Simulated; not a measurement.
Structure data:

```yaml
crystal:
  lattice:
    - [3.99842, 0.00000, 0.00000]
    - [0.00000, 3.99842, 0.00000]
    - [0.00000, 0.00000, 3.99842]
  atoms:
    - { symbol: Ba, position: [0.00000, 0.00000, 0.00000] }
    - { symbol: Ti, position: [0.50000, 0.50000, 0.50000] }
    - { symbol: O, position: [0.00000, 0.50000, 0.50000] }
    - { symbol: O, position: [0.50000, 0.00000, 0.50000] }
    - { symbol: O, position: [0.50000, 0.50000, 0.00000] }
```

Q: Describe the structure that this file defines.

A: The structure is one of BaTiO$_{3}$. The lattice is primitive cubic and the space group Pm-3m (No. 221). The structure is of the kind named cubic perovskite. It has 5 atoms to the cell (1 Ba, 1 Ti, 3 O). The polyhedra are TiO6 octahedra; they share corners. Around each Ba lie twelve O in a cuboctahedral arrangement at 2.83 Å. Ti is linked to six O in an octahedral arrangement at 2.00 Å. O bonds to four Ba and two Ti in a distorted octahedral arrangement (2.83 Å to Ba, 2.00 Å to Ti). The bonds build a three-dimensional framework.

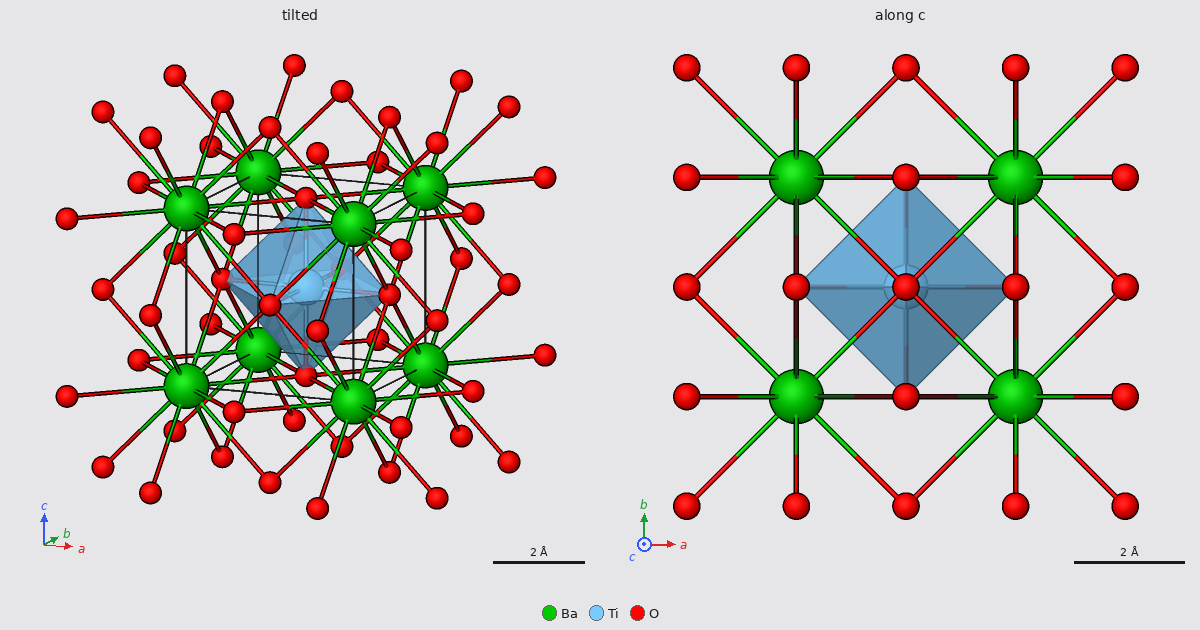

Structure drawing (polyhedral), viewed slightly off an axis and along the c axis. One conventional unit cell is framed, with atoms on its boundary repeated. Some neighbours outside the box are added.

Where the cell comes from: a structure as deposited in the Crystallography Open Database, scaled to 100.2 % of the listed volume. No relaxation was applied. It was run through an electronic-structure code as a DFT input.

The run behind this (10 atoms in its input) took 95 s of wall time on one thread (processor not recorded). The program was a development build.
